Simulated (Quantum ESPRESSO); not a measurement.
## A series of single points on SnO2

System: SnO2 (Fm-3m, 3 atoms in the cell).
Method: Kohn-Sham DFT of a periodic cell, PBE, SSSP 1.3 efficiency PBE, no spin polarisation (Quantum ESPRESSO 7.5).

The 7 runs differ only in the geometry, by an even scaling of the cell at fixed fractional positions. The structure derives from a Materials Project entry.

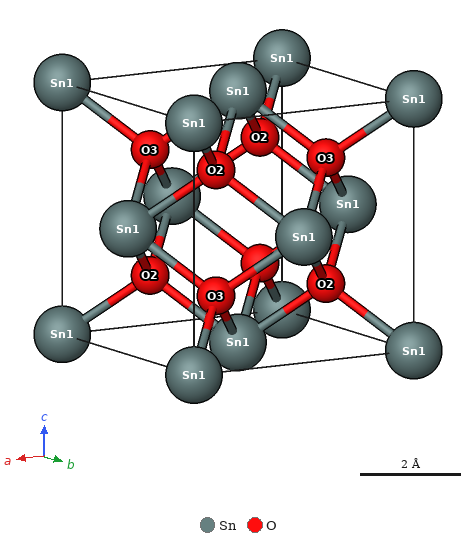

Figure 1. The structure of run 4 (ball-and-stick view of the cell 4 times as large as that of the calculation, set on its symmetry axes, seen at an oblique angle; atoms are numbered from 1 in the order of the input).

### Input of run 4
```
&CONTROL
  calculation = 'scf'
  prefix = 'pwscf'
  outdir = './tmp'
  pseudo_dir = './pseudo'
  tprnfor = .true.
  tstress = .true.
  disk_io = 'nowf'
/
&SYSTEM
  ibrav = 0
  nat = 3
  ntyp = 2
  ecutwfc = 60
  ecutrho = 480
  nbnd = 20
  occupations = 'smearing'
  smearing = 'fd'
  degauss = 0.00367493
/
&ELECTRONS
  conv_thr = 6d-10
  electron_maxstep = 120
  mixing_beta = 0.5
/
ATOMIC_SPECIES
Sn   118.7100 Sn_pbe_v1.uspp.F.UPF
O     15.9990 O.pbe-n-kjpaw_psl.0.1.UPF
CELL_PARAMETERS angstrom
   0.0000000000    2.5741500000    2.5741500000
   2.5741500000    0.0000000000    2.5741500000
   2.5741500000    2.5741500000    0.0000000000
ATOMIC_POSITIONS crystal
Sn     0.0000000000    0.0000000000    0.0000000000
O      0.7500000000    0.7500000000    0.7500000000
O      0.2500000000    0.2500000000    0.2500000000
K_POINTS automatic
9 9 9 0 0 0
```

Command:
```bash
OMP_NUM_THREADS=1 pw.x -in pw.in > pw.out
```

Run 5 differs from it as follows:
```diff
-   0.0000000000    2.5741500000    2.5741500000
-   2.5741500000    0.0000000000    2.5741500000
-   2.5741500000    2.5741500000    0.0000000000
+   0.0000000000    2.5911978478    2.5911978478
+   2.5911978478    0.0000000000    2.5911978478
+   2.5911978478    2.5911978478    0.0000000000
```

### Results, with one run withheld

| run | volume per atom (Å³) | free energy per atom, from the lowest run given (meV) | pressure (GPa) | gap on the mesh (eV) |
| --- | --- | --- | --- | --- |
| 1 | 10.689 | 27.16 | 13.02 | 0.51 |
| 2 | 10.916 | 11.70 | 8.05 | 0.29 |
| 3 | 11.144 | 2.88 | 3.67 | 0.00 |
| 4 | 11.371 | 0.00 | −0.29 | 0.00 |
| 5 | 11.599 | ? | ? | ? |
| 6 | 11.826 | 9.60 | −6.94 | 0.00 |
| 7 | 12.054 | 20.98 | −9.72 | 0.00 |

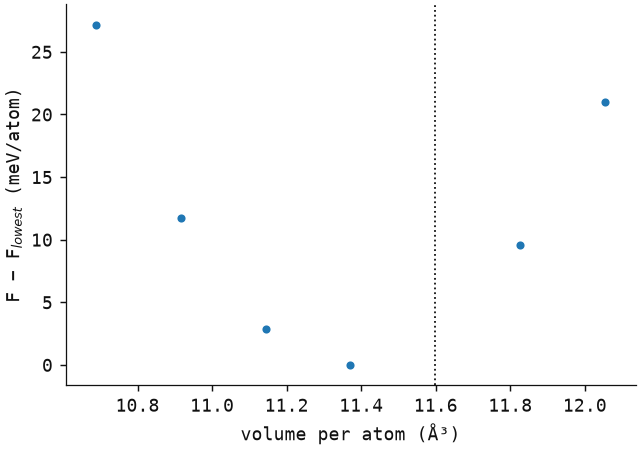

Figure 2. Free energy per atom of the runs given; the dotted line marks run 5.

Estimate the energy of run 5 from the others.

A cubic polynomial in V^(−2/3) (the Birch–Murnaghan form), fitted to the 6 runs given, misses them by at most 0.01 meV per atom. With x = V^(−2/3) − 0.19839 Å⁻², it reads F = 0.19215 + 526.38 x + 3.8158e+05 x² + 7.3995e+05 x³ (meV per atom). At run 5 it gives 2.45 meV per atom, and the run itself gives 2.45. The slope of the fit gives a pressure −dF/dV of −3.45 GPa there, and the run prints −3.82 GPa. The two needn't agree exactly: the fit is approximate, and the printed stress is taken on a finite basis. The fit has its minimum at 11.376 Å³ per atom, where V d²F/dV² gives 186 GPa: the bulk modulus at this level, since symmetry fixes the shape and the positions. The gap on the mesh lies between 0.00 eV (run 3) and 0.51 eV (run 1); run 5 has 0.00 eV. These are gaps of this functional on this mesh, which can miss the band edges; they aren't the measured gap.

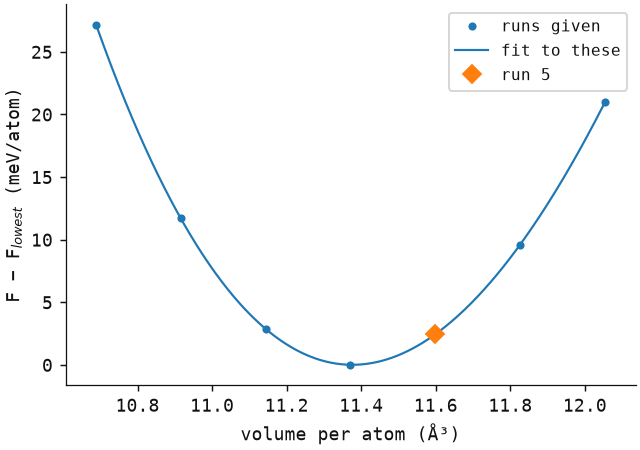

Figure 3. The fit and the withheld run.

### Some lines of the output (run 5)
```
[...]
     number of k points=    35  Fermi-Dirac smearing, width (Ry)=  0.0037
     total energy              =    -246.29721778 Ry
     total energy              =    -246.55054643 Ry
     total energy              =    -246.58515433 Ry
     total energy              =    -246.58593433 Ry
     total energy              =    -246.58598930 Ry
     total energy              =    -246.58599489 Ry
     total energy              =    -246.58599518 Ry
     total energy              =    -246.58599522 Ry
     the Fermi energy is    10.7663 ev
!    total energy              =    -246.58599523 Ry
     The total energy is F=E-TS. E is the sum of the following terms:
     Computing stress (Cartesian axis) and pressure
          total   stress  (Ry/bohr**3)                   (kbar)     P=      -38.15
```

Cost: 6 timed runs behind this (PBE single point; inputs of 3 atoms) took 26 s of wall time each, on one thread of Arm Neoverse V1. The hosts were shared, so the times are rough.
